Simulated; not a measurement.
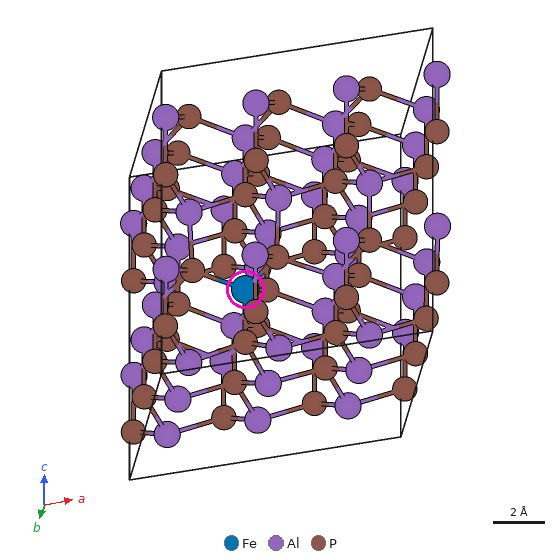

Shown here is a ball-and-stick view of the crystal, taken from a general direction. The wireframe shows the supercell. The host is AlP, in a cell of 72 sites, and the cell carries a charge of +1. A ring marks the defect's site.

> What kind of defect was put in?

Iron on an aluminium site (a substitutional impurity). It is bonded to four P in a tetrahedral arrangement at about 2.2 Å.

Method used: DFT PBE, scalar-relativistic, plane waves, PAW. It ran with 420 eV cutoff, a 1×1×1 grid in reciprocal space, Gaussian smearing of 0.01 eV, collinear spins.

> Does the defect carry a magnetic moment?

No net moment in this solution.

The atoms were relaxed in the host's cell with the program, DFT PBE, scalar-relativistic, plane waves, PAW.

The PBE relaxation behind this (72 atoms in its input) took 2.6 min of wall time on 4 threads of Arm Neoverse V2, with a peak memory of 2.3 GiB. The machine was shared, and the program was a development build.
